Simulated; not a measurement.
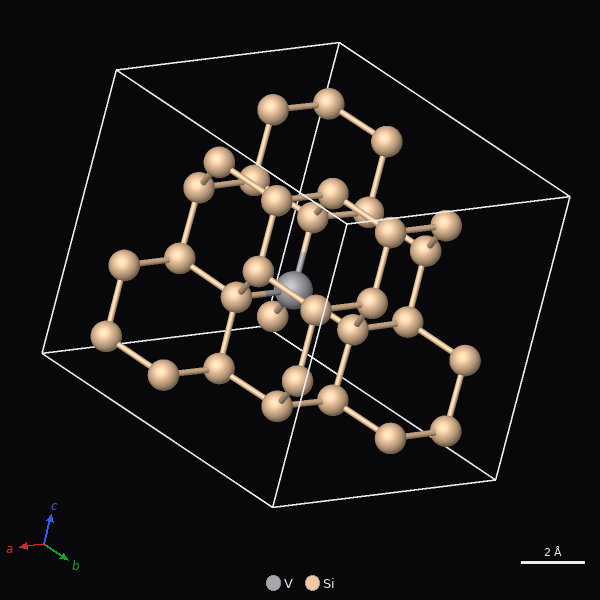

Drawn in the ball-and-stick manner and seen from a general direction. The outline marks the supercell. The host is Si, in a cell of 32 sites, and the cell is neutral.

### Where does the cell differ from the host, and how?

Vanadium on a silicon site (a substitutional impurity). It is bonded to four Si in a tetrahedral arrangement at about 2.4 Å.

Computational set-up: DFT PBE, scalar-relativistic, plane waves, PAW, a basis cut at 420 eV, a 2×2×2 mesh of k-points, Gaussian smearing of 0.02 eV, collinear spins.

### Does the calculation give a net moment?

Yes, a net moment of 1.0 μB per cell in this solution.

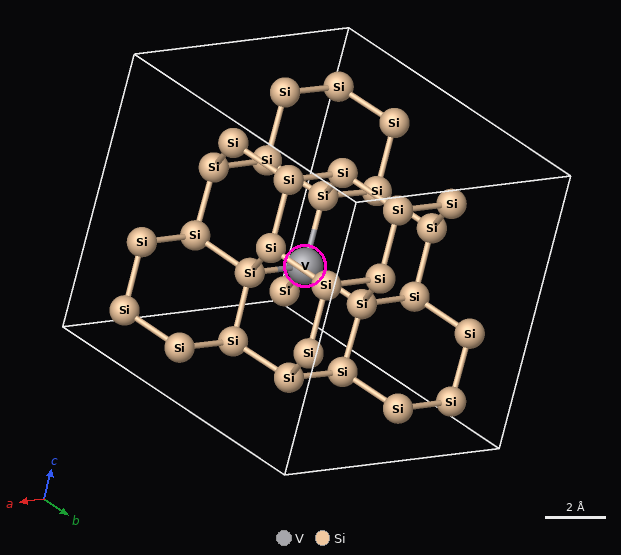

The same cell with a ring at the defect's site.

The atoms were relaxed in the host's cell with DFT PBE, scalar-relativistic, plane waves, PAW.

Time and hardware: the PBE relaxation behind this (32 atoms in its input) took 31 s of wall time on 8 threads of Arm Neoverse V1, with a peak memory of 1.6 GiB. The machine was shared, and the program was a development build.
